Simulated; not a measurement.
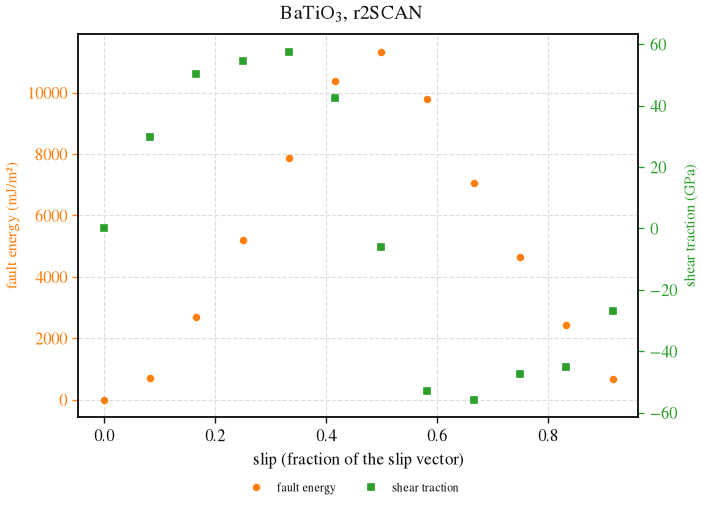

The picture above shows the fault energy and shear traction against slip for BaTiO₃, space group R3m (No. 160).

The given structure:
```
CELL_PARAMETERS angstrom
2.84005 -1.63971 -2.33143
0.00000 3.27941 -2.33143
8.52016 4.91912 6.99430
ATOMIC_POSITIONS crystal
Ba 0.99721 0.99721 0.75153
Ba 0.99721 0.99721 0.08486
Ba 0.99721 0.99721 0.41820
Ti 0.48375 0.48375 0.92268
Ti 0.48375 0.48375 0.25602
Ti 0.48375 0.48375 0.58935
O 0.51025 0.01984 0.91385
O 0.51025 0.01984 0.24718
O 0.51025 0.01984 0.58052
O 0.01984 0.51025 0.91385
O 0.01984 0.51025 0.24718
O 0.01984 0.51025 0.58052
O 0.51025 0.51025 0.07732
O 0.51025 0.51025 0.41065
O 0.51025 0.51025 0.74399
```

Method: rigid slide of a crystal across a plane by tilting cell vector c, one fault a cell, unrelaxed, by plane-wave density functional theory with PAW datasets, free energies less that of the undisturbed cell; scalar-relativistic. Level: r2SCAN, no spin polarisation.

| setting | value |
| --- | --- |
| wave cutoff | 500 eV |
| k mesh | 6×6×2 |
| occupations | Gaussian |
| smearing width | 0.05 eV |
| k shift | (0, 0, 0) (mesh steps) |
| start | relaxed |
| height of the cut | 0 (fraction of cell vector c) |
| slip vector | (1, 1) (multiples of cell vectors a and b) |

### How high is the barrier to slip, and is there a metastable fault?

The highest fault energy among the points, a lower bound to the barrier to rigid slip along this vector, is 11300 mJ/m² at slip 0.5; no local minimum, hence no metastable fault, shows among the points.

### How does the shear traction vary with slip?

It goes from 0 GPa at slip 0.0000 to −27 GPa at 0.9167, not monotonically, with a high of 58 GPa at 0.3333 and a low of −56 GPa at 0.6667.

Keep in mind: atoms far too close at some points of the scan.

The computed values:

```
slip (fraction of the slip vector)  fault energy (mJ/m²)  shear traction (GPa)
                            0.0000                   0.0                     0
                            0.0833                 708.5                    30
                            0.1667                2687.5                    50
                            0.2500                5204.0                    54
                            0.3333                7870.8                    58
                            0.4167               10384.8                    42
                            0.5000               11337.8                    -6
                            0.5833                9796.2                   -53
                            0.6667                7066.7                   -56
                            0.7500                4657.3                   -47
                            0.8333                2435.8                   -45
                            0.9167                 658.1                   -27
```

Time and hardware: 12 of the runs behind this (r2SCAN single point; inputs of 15 atoms) took 18 to 29 s of wall time each (median 22 s), on 2 threads of Intel Xeon 6975P-C (Granite Rapids). Launch command: `dft run input.yaml --threads 2 --pin off --max-ram 5120MiB --backend cpu --events-out ev --progress --plain --runs-dir out`. The hosts were shared, so the times are rough. The program was a development build.
